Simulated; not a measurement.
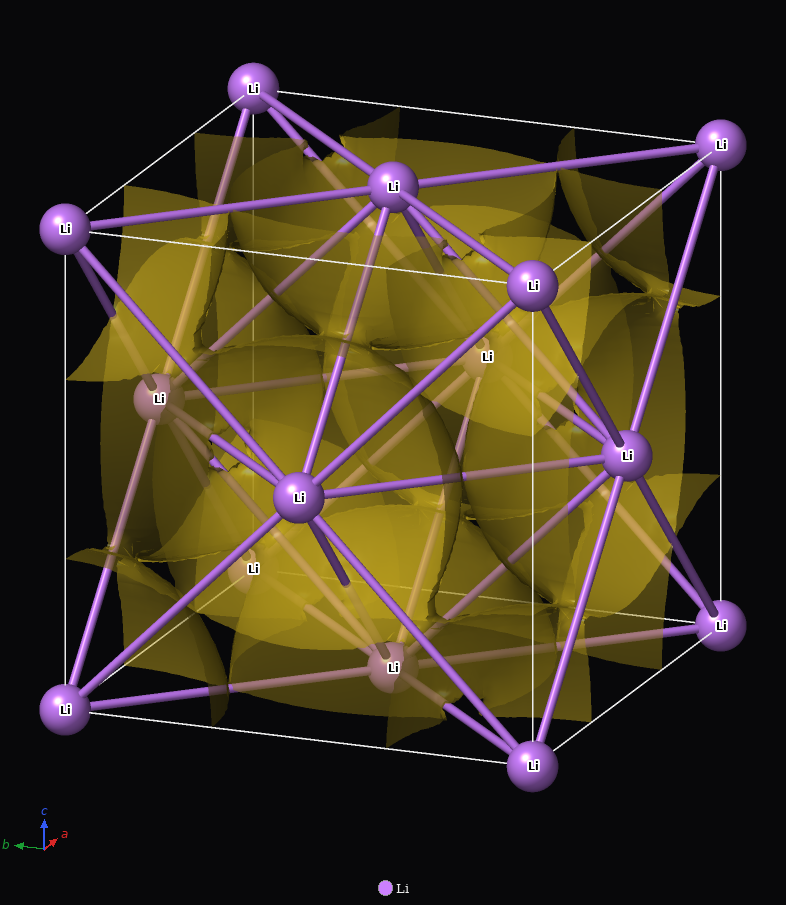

Li. Isosurface of the electron localisation function at 0.55 (yellow), seen at an oblique angle. Only the valence region is drawn (cores and ρ < 0.01 e/Å³ removed). Sticks mark near contacts.

Space group Fm-3m.

Theory: Kohn-Sham DFT of a periodic cell, exchange-only PBE, built-in PAW.

In a PAW calculation such maps are meaningful between the atoms, not at the nuclei.

```cif
data_structure
_symmetry_space_group_name_H-M 'P 1'
_symmetry_Int_Tables_number 1
_cell_length_a 4.4040
_cell_length_b 4.4040
_cell_length_c 4.4040
_cell_angle_alpha 90.000
_cell_angle_beta 90.000
_cell_angle_gamma 90.000
_cell_volume 85.42
loop_
_atom_site_label
_atom_site_type_symbol
_atom_site_fract_x
_atom_site_fract_y
_atom_site_fract_z
_atom_site_occupancy
Li1 Li 0.00000 0.00000 0.00000 1
Li2 Li 0.50000 0.50000 0.00000 1
Li3 Li 0.50000 0.00000 0.50000 1
Li4 Li 0.00000 0.50000 0.50000 1
```

**Where are the electrons localised?**

At this value the surface marks out one network that runs through the whole crystal, counted in one cell of 4 atoms. Regions shared between cells count once. There are no localised bonds or lone pairs at this value. Along the contacts the grid gives the following. Li–Li (3.11 Å): the ELF reaches about 0.55 near the midpoint.

Cost: the run behind this needed 0.81 s of wall time on 2 threads of Arm Neoverse V2, with a peak memory of 0.24 GiB. The command was `dft run input.yaml --threads 2 --pin off --max-ram 5120MiB --backend cpu --events-out ev --progress --plain --runs-dir out`. The host was shared with other jobs. The program was a development build.
